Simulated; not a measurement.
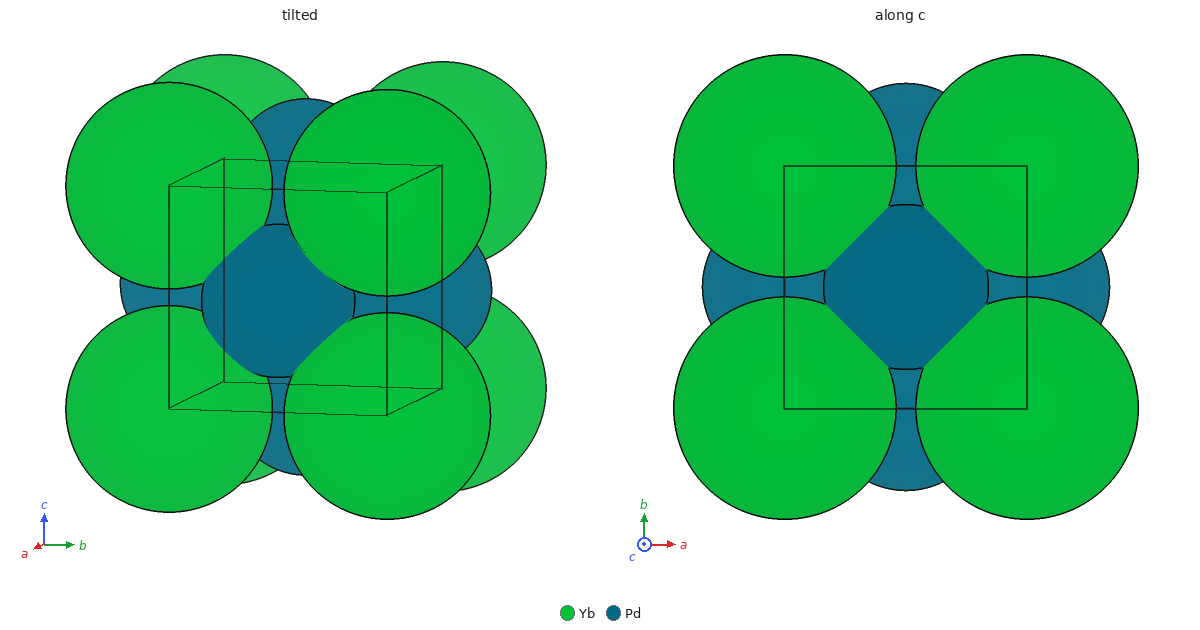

Drawn in the space-filling manner and seen slightly off an axis and along the c axis. Atoms at the boundary of the conventional unit cell (the box) are drawn once for each face, edge or corner they touch. Cell: a = 4.046 Å, b = 4.046 Å, c = 4.046 Å, α = 90.00°, β = 90.00°, γ = 90.00°.

The solid is YbPd₃. The atoms follow space group Pm-3m (No. 221); the Bravais lattice is primitive cubic. This arrangement goes by the name Cu₃Au (L1₂) type. Content of the cell: 1 Yb, 3 Pd (Z = 1). Each Yb atom is coordinated by twelve Pd in a cuboctahedral arrangement at about 2.9 Å. Pd is coordinated by eight Pd and four Yb in a cuboctahedral arrangement (about 2.9 Å to Pd, 2.9 Å to Yb).

It goes back to a structure as deposited in the Crystallography Open Database. Earlier steps of the study may have refined or changed the cell and positions. It was the input of a calculation with the program.

At this level of theory the cell isn't at rest (compressed, at 7 GPa), so its distances can differ from those at equilibrium, the more so the softer the solid.

Timing: the run behind this (4 atoms in its input) took 8.3 s on 2 threads (processor not recorded). The program was a development build.
